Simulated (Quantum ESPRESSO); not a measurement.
Run report: AlP, geometry relaxation (part 1 of 2)

AlP (I-4m2, 2 atoms in the cell), computed with Kohn-Sham DFT of a periodic cell, PBE, SSSP 1.3 efficiency PBE, no spin polarisation (Quantum ESPRESSO 7.5).

The structure derives from an entry of the Crystallography Open Database.

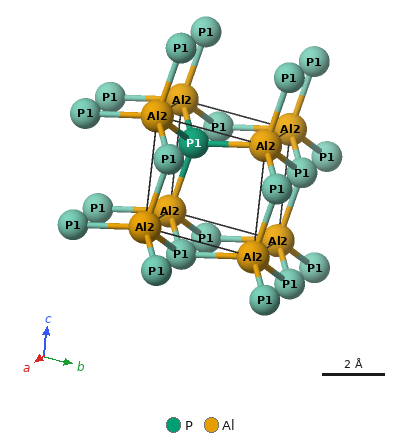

**Figure 1.** The structure as given in the input (ball-and-stick view of the reduced cell, seen slightly off an axis; neighbours outside the cell are drawn fainter; atoms are numbered from 1 in the order of the input). An atom can appear more than once, as a periodic image. Near neighbours in the periodic cell (some may lie outside the picture): P has 4 Al at 2.38 Å; Al has 4 P at 2.38 Å.

The input
```
&CONTROL
  calculation = 'relax'
  prefix = 'pwscf'
  outdir = './tmp'
  pseudo_dir = './pseudo'
  tprnfor = .true.
  tstress = .true.
  disk_io = 'low'
  nstep = 40
  forc_conv_thr = 0.0004
  etot_conv_thr = 1d-05
/
&SYSTEM
  ibrav = 0
  nat = 2
  ntyp = 2
  ecutwfc = 55
  ecutrho = 440
  nbnd = 9
  occupations = 'smearing'
  smearing = 'fd'
  degauss = 0.00367493
/
&ELECTRONS
  conv_thr = 4d-10
  electron_maxstep = 120
  mixing_beta = 0.5
/
&IONS
  ion_dynamics = 'bfgs'
/
ATOMIC_SPECIES
P     30.9738 P.pbe-n-rrkjus_psl.1.0.0.UPF
Al    26.9815 Al.pbe-n-kjpaw_psl.1.0.0.UPF
CELL_PARAMETERS angstrom
   0.0000000000    2.7527550000    2.7255000000
   2.7527550000    0.0000000000    2.7255000000
   2.7527550000    2.7527550000    0.0000000000
ATOMIC_POSITIONS crystal
P      0.7500000000    0.7500000000    0.7500000000
Al     0.0000000000    0.0000000000    0.0000000000
K_POINTS automatic
8 8 8 0 0 0
```

Machine: 1 thread of Arm Neoverse V1, 24 GiB of memory available, shared host.

Run as:
```bash
OMP_NUM_THREADS=1 pw.x -in pw.in > pw.out
```

Log
```
This program is part of the open-source Quantum ESPRESSO suite
     for quantum simulation of materials; please cite
         "P. Giannozzi et al., J. Phys.:Condens. Matter 21 395502 (2009);
         "P. Giannozzi et al., J. Phys.:Condens. Matter 29 465901 (2017);
         "P. Giannozzi et al., J. Chem. Phys. 152 154105 (2020);
          URL
     in publications or presentations arising from this work. More details at

     file Al.pbe-n-kjpaw_psl.1.0.0.UPF: wavefunction(s)  3S 3P renormalized
     Message from routine setup:
     using ibrav=0 with symmetry is DISCOURAGED, use correct ibrav instead

     G-vector sticks info
     --------------------
     sticks:   dense  smooth     PW     G-vecs:    dense   smooth      PW
     Sum        1635     821    253                43511    15385    2637

     Using Slab Decomposition

     bravais-lattice index     =            0
     lattice parameter (alat)  =       7.3203  a.u.
     unit-cell volume          =     278.7455 (a.u.)^3
     number of atoms/cell      =            2
     number of atomic types    =            2
     number of electrons       =         8.00
     number of Kohn-Sham states=            9
     kinetic-energy cutoff     =      55.0000  Ry
     charge density cutoff     =     440.0000  Ry
     scf convergence threshold =      4.0E-10
     mixing beta               =       0.5000
     number of iterations used =            8  plain     mixing
     energy convergence thresh.=      1.0E-05
     force convergence thresh. =      4.0E-04
     Exchange-correlation= SLA  PW   PBX  PBC
                           (   1   4   3   4   0   0   0)
     nstep                     =           40

     celldm(1)=   7.320344  celldm(2)=   0.000000  celldm(3)=   0.000000
     celldm(4)=   0.000000  celldm(5)=   0.000000  celldm(6)=   0.000000

     crystal axes: (cart. coord. in units of alat)
               a(1) = (   0.000000   0.710616   0.703580 )
               a(2) = (   0.710616   0.000000   0.703580 )
               a(3) = (   0.710616   0.710616   0.000000 )

     reciprocal axes: (cart. coord. in units 2 pi/alat)
               b(1) = ( -0.703615  0.703615  0.710651 )
               b(2) = (  0.703615 -0.703615  0.710651 )
               b(3) = (  0.703615  0.703615 -0.710651 )

     PseudoPot. # 1 for P  read from file:
     P.pbe-n-rrkjus_psl.1.0.0.UPF
     Pseudo is Ultrasoft + core correction, Zval =  5.0
     Generated using "atomic" code by A. Dal Corso  v.5.1
     Using radial grid of 1147 points,  6 beta functions with:
                l(1) =   0
                l(2) =   0
                l(3) =   1
                l(4) =   1
                l(5) =   2
                l(6) =   2
     Q(r) pseudized with 0 coefficients

     PseudoPot. # 2 for Al read from file:
     Al.pbe-n-kjpaw_psl.1.0.0.UPF
     Pseudo is Projector augmented-wave + core cor, Zval =  3.0
     Generated using "atomic" code by A. Dal Corso  v.5.1
     Shape of augmentation charge: PSQ
     Using radial grid of 1135 points,  6 beta functions with:
                l(1) =   0
                l(2) =   0
                l(3) =   1
                l(4) =   1
                l(5) =   2
                l(6) =   2
     Q(r) pseudized with 0 coefficients

     atomic species   valence    mass     pseudopotential
     P                 5.00    30.97380     P ( 1.00)
     Al                3.00    26.98150     Al( 1.00)

      8 Sym. Ops. (no inversion) found

   Cartesian axes

     site n.     atom                  positions (alat units)
         1        P      tau(   1) = (   1.0659239   1.0659239   1.0553702  )
         2        Al     tau(   2) = (   0.0000000   0.0000000   0.0000000  )

     number of k points=    59  Fermi-Dirac smearing, width (Ry)=  0.0037
                       cart. coord. in units 2pi/alat
        k(    1) = (   0.0000000   0.0000000   0.0000000), wk =   0.0039062
        k(    2) = (   0.0879519   0.0879519  -0.0888314), wk =   0.0312500
        k(    3) = (   0.1759037   0.1759037  -0.1776628), wk =   0.0312500
        k(    4) = (   0.2638556   0.2638556  -0.2664942), wk =   0.0312500
        k(    5) = (  -0.3518075  -0.3518075   0.3553256), wk =   0.0156250
        k(    6) = (   0.1759037   0.0000000   0.0000000), wk =   0.0156250
        k(    7) = (   0.2638556   0.0879519  -0.0888314), wk =   0.0625000
        k(    8) = (   0.3518075   0.1759037  -0.1776628), wk =   0.0625000
        k(    9) = (  -0.2638556  -0.4397594   0.4441569), wk =   0.0625000
        k(   10) = (  -0.1759037  -0.3518075   0.3553256), wk =   0.0625000
        k(   11) = (  -0.0879519  -0.2638556   0.2664942), wk =   0.0625000
        k(   12) = (   0.0000000  -0.1759037   0.1776628), wk =   0.0312500
        k(   13) = (   0.3518075   0.0000000   0.0000000), wk =   0.0156250
        k(   14) = (   0.4397594   0.0879519  -0.0888314), wk =   0.0625000
        k(   15) = (  -0.1759037  -0.5277112   0.5329883), wk =   0.0625000
        k(   16) = (  -0.0879519  -0.4397594   0.4441569), wk =   0.0625000
        k(   17) = (   0.0000000  -0.3518075   0.3553256), wk =   0.0312500
        k(   18) = (   0.5277112   0.0000000  -0.0000000), wk =   0.0156250
        k(   19) = (  -0.0879519  -0.6156631   0.6218197), wk =   0.0625000
        k(   20) = (  -0.0000000  -0.5277112   0.5329883), wk =   0.0312500
        k(   21) = (  -0.7036150   0.0000000   0.0000000), wk =   0.0078125
        k(   22) = (   0.0000000   0.0000000   0.1776628), wk =   0.0078125
        k(   23) = (   0.1759037   0.1759037   0.0000000), wk =   0.0156250
        k(   24) = (   0.2638556   0.2638556  -0.0888314), wk =   0.0312500
        k(   25) = (  -0.3518075  -0.3518075   0.5329883), wk =   0.0312500
        k(   26) = (  -0.2638556  -0.2638556   0.4441569), wk =   0.0312500
        k(   27) = (  -0.1759037  -0.1759037   0.3553256), wk =   0.0312500
        k(   28) = (  -0.0879519  -0.0879519   0.2664942), wk =   0.0312500
        k(   29) = (   0.3518075   0.1759037  -0.0000000), wk =   0.0312500
        k(   30) = (  -0.2638556  -0.4397594   0.6218197), wk =   0.0625000
        k(   31) = (  -0.1759037  -0.3518075   0.5329883), wk =   0.0625000
        k(   32) = (  -0.0879519  -0.2638556   0.4441569), wk =   0.0625000
        k(   33) = (   0.0000000  -0.1759037   0.3553256), wk =   0.0312500
        k(   34) = (   0.3518075   0.0000000   0.1776628), wk =   0.0312500
        k(   35) = (  -0.1759037  -0.5277112   0.7106511), wk =   0.0312500
        k(   36) = (  -0.0879519  -0.4397594   0.6218197), wk =   0.0625000
        k(   37) = (  -0.0000000  -0.3518075   0.5329883), wk =   0.0312500
        k(   38) = (  -0.2638556   0.6156631  -0.4441569), wk =   0.0625000
        k(   39) = (  -0.1759037   0.7036150  -0.5329883), wk =   0.0312500
        k(   40) = (  -0.7036150   0.1759037   0.0000000), wk =   0.0156250
        k(   41) = (  -0.1759037   0.5277112  -0.3553256), wk =   0.0312500
        k(   42) = (  -0.0879519   0.6156631  -0.4441569), wk =   0.0625000
        k(   43) = (  -0.7036150   0.0000000   0.1776628), wk =   0.0156250
        k(   44) = (   0.0000000   0.5277112  -0.3553256), wk =   0.0312500
        k(   45) = (   0.0000000   0.0000000   0.3553256), wk =   0.0078125
        k(   46) = (  -0.3518075  -0.3518075   0.7106511), wk =   0.0156250
        k(   47) = (  -0.2638556  -0.2638556   0.6218197), wk =   0.0312500
        k(   48) = (  -0.1759037  -0.1759037   0.5329883), wk =   0.0312500
        k(   49) = (  -0.0879519  -0.0879519   0.4441569), wk =   0.0312500
        k(   50) = (  -0.1759037  -0.3518075   0.7106511), wk =   0.0312500
        k(   51) = (  -0.0879519  -0.2638556   0.6218197), wk =   0.0625000
        k(   52) = (  -0.0000000  -0.1759037   0.5329883), wk =   0.0312500
        k(   53) = (  -0.7036150   0.3518075   0.0000000), wk =   0.0156250
        k(   54) = (  -0.7036150   0.0000000   0.3553256), wk =   0.0078125
        k(   55) = (  -0.0000000   0.0000000   0.5329883), wk =   0.0078125
        k(   56) = (  -0.1759037  -0.1759037   0.7106511), wk =   0.0156250
        k(   57) = (  -0.0879519  -0.0879519   0.6218197), wk =   0.0312500
        k(   58) = (  -0.7036150   0.5277112   0.0000000), wk =   0.0156250
        k(   59) = (   0.0000000   0.0000000  -0.7106511), wk =   0.0039062

     Dense  grid:    43511 G-vectors     FFT dimensions: (  50,  50,  50)

     Smooth grid:    15385 G-vectors     FFT dimensions: (  36,  36,  36)

     Initial potential from superposition of free atoms

     starting charge       7.9975, renormalised to       8.0000
     Starting wfcs are    8 randomized atomic wfcs +    1 random wfcs

     Self-consistent Calculation

     iteration #  1     ecut=    55.00 Ry     beta= 0.50
     Davidson diagonalization with overlap
     ethr =  1.00E-02,  avg # of iterations =  6.7

     total energy              =     -53.62655180 Ry
     estimated scf accuracy    <       0.09134753 Ry

     iteration #  2     ecut=    55.00 Ry     beta= 0.50
     Davidson diagonalization with overlap
     ethr =  1.14E-03,  avg # of iterations =  1.7

     total energy              =     -53.63959824 Ry
     estimated scf accuracy    <       0.00721375 Ry

     iteration #  3     ecut=    55.00 Ry     beta= 0.50
     Davidson diagonalization with overlap
     ethr =  9.02E-05,  avg # of iterations =  3.8

     total energy              =     -53.63991940 Ry
     estimated scf accuracy    <       0.00139619 Ry

     iteration #  4     ecut=    55.00 Ry     beta= 0.50
     Davidson diagonalization with overlap
     ethr =  1.75E-05,  avg # of iterations =  3.3

     total energy              =     -53.63998296 Ry
     estimated scf accuracy    <       0.00001506 Ry

     iteration #  5     ecut=    55.00 Ry     beta= 0.50
     Davidson diagonalization with overlap
     ethr =  1.88E-07,  avg # of iterations =  4.4

     total energy              =     -53.63998730 Ry
     estimated scf accuracy    <       0.00000553 Ry

     iteration #  6     ecut=    55.00 Ry     beta= 0.50
     Davidson diagonalization with overlap
     ethr =  6.92E-08,  avg # of iterations =  1.1

     total energy              =     -53.63998810 Ry
     estimated scf accuracy    <       0.00000007 Ry

     iteration #  7     ecut=    55.00 Ry     beta= 0.50
     Davidson diagonalization with overlap
     ethr =  9.20E-10,  avg # of iterations =  3.0

     total energy              =     -53.63998813 Ry
     estimated scf accuracy    <       0.00000008 Ry

     iteration #  8     ecut=    55.00 Ry     beta= 0.50
     Davidson diagonalization with overlap
     ethr =  9.20E-10,  avg # of iterations =  1.1

     total energy              =     -53.63998814 Ry
     estimated scf accuracy    <          1.3E-09 Ry

     iteration #  9     ecut=    55.00 Ry     beta= 0.50
     Davidson diagonalization with overlap
     ethr =  1.61E-11,  avg # of iterations =  3.1

     total energy              =     -53.63998814 Ry
     estimated scf accuracy    <          9.2E-10 Ry

     iteration # 10     ecut=    55.00 Ry     beta= 0.50
     Davidson diagonalization with overlap
     ethr =  1.15E-11,  avg # of iterations =  1.0

     total energy              =     -53.63998814 Ry
     estimated scf accuracy    <          1.1E-09 Ry

     iteration # 11     ecut=    55.00 Ry     beta= 0.50
     Davidson diagonalization with overlap
     ethr =  1.15E-11,  avg # of iterations =  1.9

     total energy              =     -53.63998814 Ry
     estimated scf accuracy    <          2.2E-09 Ry

     iteration # 12     ecut=    55.00 Ry     beta= 0.50
     Davidson diagonalization with overlap
     ethr =  1.15E-11,  avg # of iterations =  1.0

     total energy              =     -53.63998814 Ry
     estimated scf accuracy    <          5.9E-10 Ry

     iteration # 13     ecut=    55.00 Ry     beta= 0.50
     Davidson diagonalization with overlap
     ethr =  7.40E-12,  avg # of iterations =  1.0

     End of self-consistent calculation

          k = 0.0000 0.0000 0.0000 (  1909 PWs)   bands (ev):

    -6.5504   4.8549   4.8549   4.9011   8.0451   9.4025   9.4150   9.4150
    13.5779

          k = 0.0880 0.0880-0.0888 (  1922 PWs)   bands (ev):

    -6.3809   3.6517   4.7042   4.7444   8.4934   9.6861   9.6914   9.9037
    13.1213
```

The PBE relaxation behind this (2 atoms in its input) needed 38 s on one thread of Arm Neoverse V1. The machine was shared with other jobs.
